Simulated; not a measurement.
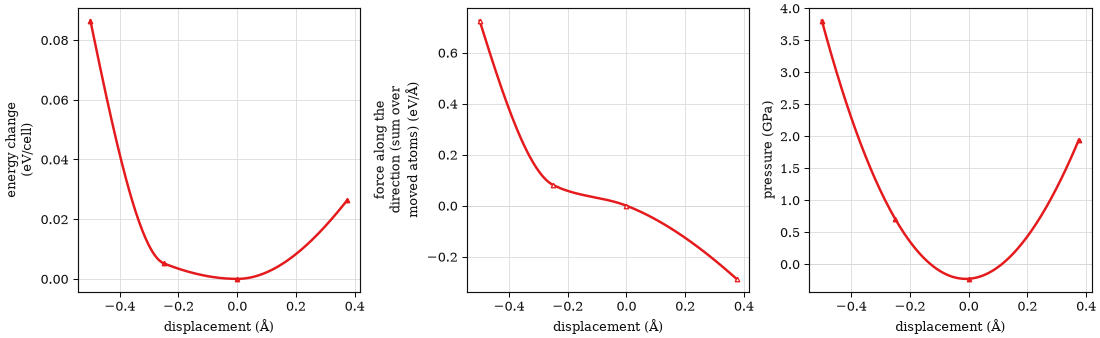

Plotted: energy change, force along the direction (sum over moved atoms) and pressure against displacement for SnTe, space group Pm-3m (No. 221).

The given structure:
```yaml
crystal:
  lattice:
    - [3.82589, 0.00000, 0.00000]
    - [0.00000, 3.82589, 0.00000]
    - [0.00000, 0.00000, 3.82589]
  atoms:
    - { symbol: Sn, position: [0.00000, 0.00000, 0.00000] }
    - { symbol: Te, position: [0.50000, 0.50000, 0.50000] }
```

Calculation: all atoms of one element of a crystal moved along a line, all else fixed, by plane-wave density functional theory with PAW datasets, free energies less that of the undisturbed cell, pressure positive in compression; scalar-relativistic. Level: PBE with D3(BJ), no spin polarisation.

```json
{"setting": "wave cutoff", "value": "420 eV"}
{"setting": "k mesh", "value": "16×16×16"}
{"setting": "occupations", "value": "Gaussian"}
{"setting": "smearing width", "value": "0.15 eV"}
{"setting": "k shift", "value": "(0, 0, 0) (mesh steps)"}
{"setting": "start", "value": "relaxed"}
{"setting": "moved element", "value": "Sn"}
{"setting": "direction", "value": "(-0.5774, -0.5774, -0.5774) (Cartesian unit vector)"}
```

Q: Is the given structure stable along this path?

A: Yes: the energy rises on both sides of the starting structure, which is therefore a minimum along this path.

Q: Read off the course of the force along the direction (sum over moved atoms).

A: It falls from 0.73 eV/Å at displacement −0.500 Å to −0.29 eV/Å at 0.375 Å, and changes sign near 0.00 Å.

Cost: 4 of the runs behind this (PBE+D3(BJ) single point; inputs of 2 atoms) needed 9.6 to 66 s of wall time each, on one thread of Arm Neoverse V1. Launch command: `dft run input.yaml --threads 1 --pin off --max-ram 2560MiB --backend cpu --events-out ev --progress --plain --runs-dir out`. The hosts were shared with other jobs. The program was a development build.
